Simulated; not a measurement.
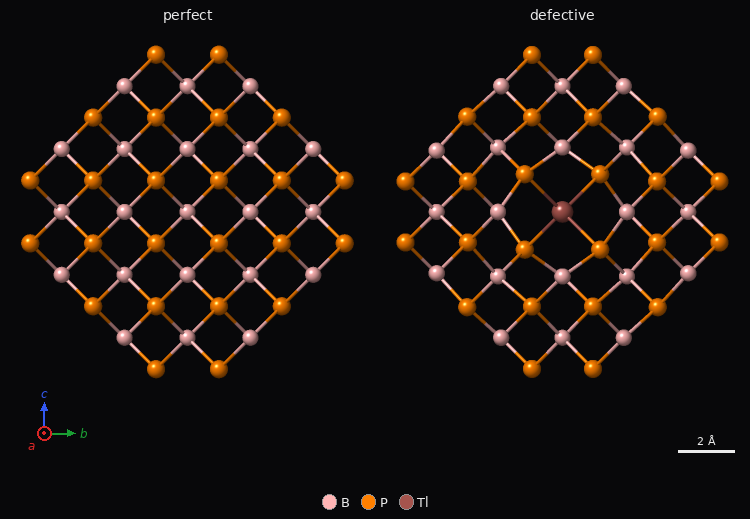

Left: perfect BP. Right: the same region with one point defect, after relaxing the atoms in a supercell of 32 sites. A ball-and-stick model of the atoms within 6.0 Å of one point, in a slice 5.0 Å thick across the line of sight, seen along the a axis.

Method: DFT PBE, scalar-relativistic, plane waves, PAW. Settings: plane-wave cutoff 420 eV; k-point mesh 2 × 2 × 2; occupations gaussian; smearing width 0.01 eV; collinear spin. The cell is small and the k-mesh coarse, so the numbers are rough. A uniform background neutralises the charged cell. The axes drawn are those of the host's conventional cell.

Which defect is it?

Answer. A boron atom is replaced by thallium.

The charge state of the cell is −1.

How does the lattice respond?

Answer. In the host the B atom has 4 P at 1.97 Å; the Tl atom ends with 4 P at 2.36 Å. Of the host's atoms, a phosphorus atom moves furthest from its site, by 0.39 Å.

Wall time of the runs with 32 atoms in the input, where recorded: PBE single point, 3 s; PBE relaxation, 18 s. They ran on 4 threads of Arm Neoverse V1. This isn't a like-for-like benchmark. The machines were shared, and the program was a development build.
